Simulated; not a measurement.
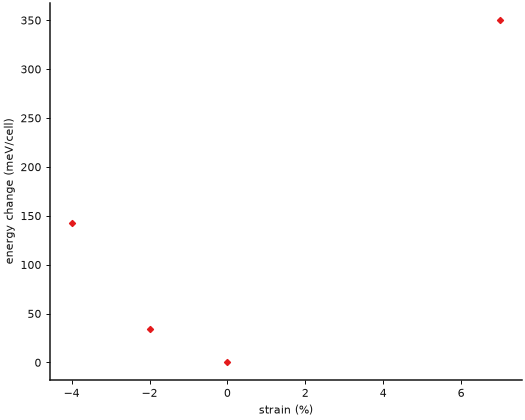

The plot gives the computed energy change against strain for MoSe₂ (a slab or sheet, periodic in two directions).

The given structure:
```xyz
3
Lattice="3.2822 0.0000 0.0000 -1.6411 2.8425 0.0000 0.0000 0.0000 32.6832" Properties=species:S:1:pos:R:3 pbc="T T T"
Se    0.0000    1.8950   14.6663
Mo    0.0000    0.0000   16.3416
Se    0.0000    1.8950   18.0163
```

Method: a free-standing sheet under strain in its plane, atoms relaxed at each strain, energy counts from the given unstrained cell, the sheet is isolated along c, plane waves with PAW datasets, Γ-centred k mesh. Level: PBE with D3(BJ), no spin polarisation.

- wave cutoff: 420 eV
- k mesh: 12×12×1
- occupations: Gaussian
- smearing width: 0.02 eV
- boundary: isolated
- strain kind: biaxial

The points at strain 2 % and 4 % are left out of the plot. What values does the calculation give there?

| strain (%) | energy change (meV/cell) |
| --- | --- |
| 2 | 31 |
| 4 | 121 |

Caveats: a crossing between the sampled k points may be missed; structure snapped to symmetry; xc potential rough in thin density.

Wall-clock times with 3 atoms in the input: PBE+D3(BJ) cell relaxation, 6.3 s on 4 threads; PBE+D3(BJ) relaxation (5 runs), 11 to 17 s each on 2 threads. They ran on AMD EPYC 9R45 (Zen 5). Each time covers all that its run computed. The hosts were shared with other jobs. The program was a development build.
